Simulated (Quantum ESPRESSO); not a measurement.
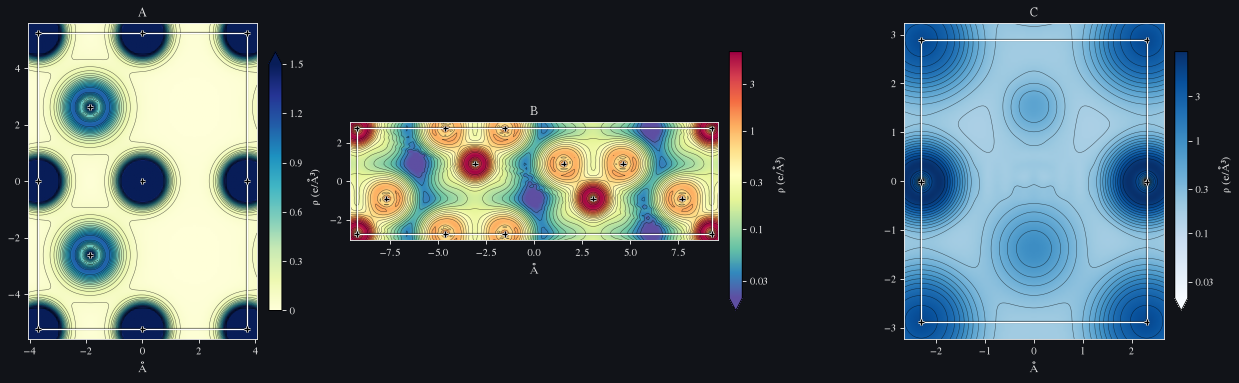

The valence pseudo-density of 3 systems, each on a plane through atoms (crosses mark nuclei in the plane).

Computed with Kohn-Sham DFT of a periodic cell, PBEsol, GBRV 1.5 PBEsol (Quantum ESPRESSO).

System 1: MoS₂, the (110) plane of the conventional cell. Space group R3m.

System 2: K₂S, the (101) plane of the conventional cell. Space group Fm-3m; a cell that goes back to a database of computed crystals (as listed there, or changed since), not necessarily the ambient phase.

```
K S
1.0
     7.41388    0.00000    0.00000
     0.00000    7.41388    0.00000
     0.00000    0.00000    7.41388
K S
8 4
Direct
  0.25000 0.25000 0.25000
  0.75000 0.75000 0.25000
  0.75000 0.25000 0.75000
  0.25000 0.75000 0.75000
  0.75000 0.25000 0.25000
  0.25000 0.75000 0.25000
  0.25000 0.25000 0.75000
  0.75000 0.75000 0.75000
  0.00000 0.00000 0.00000
  0.50000 0.50000 0.00000
  0.50000 0.00000 0.50000
  0.00000 0.50000 0.50000
```

System 3: TiAu, the (011) plane of the conventional cell. Space group Pmma; a cell that goes back to a database of computed crystals (as listed there, or changed since), not necessarily the ambient phase; not relaxed (largest force 0.3 eV/Å); computed pressure about −6 GPa in this cell.

```xyz
4
Lattice="4.6151 0.0000 0.0000 0.0000 2.9552 0.0000 0.0000 0.0000 4.9475" Properties=species:S:1:pos:R:3 pbc="T T T"
Au    3.4613    1.4776    3.3440
Au    1.1538    1.4776    1.6035
Ti    3.4613    0.0000    0.8896
Ti    1.1538    0.0000    4.0579
```

> Which map belongs to which system?

Panel A is system 2, K₂S: the plane holds K and S. K–S (3.21 Å): ρ is about 0.11 e/Å³ halfway. Panel B is system 1, MoS₂: the plane holds Mo and S. Mo–S (2.39 Å): ρ is about 0.63 e/Å³ halfway. Panel C is system 3, TiAu: the plane holds Au and Ti.

Time and hardware: 3 timed runs behind this (PBEsol single point; inputs of 3 to 4 atoms) took 31 s to 2.3 min of wall time each, on 2 MPI ranks of Arm Neoverse V2. The hosts were shared with other jobs. The version of Quantum ESPRESSO was 7.5.
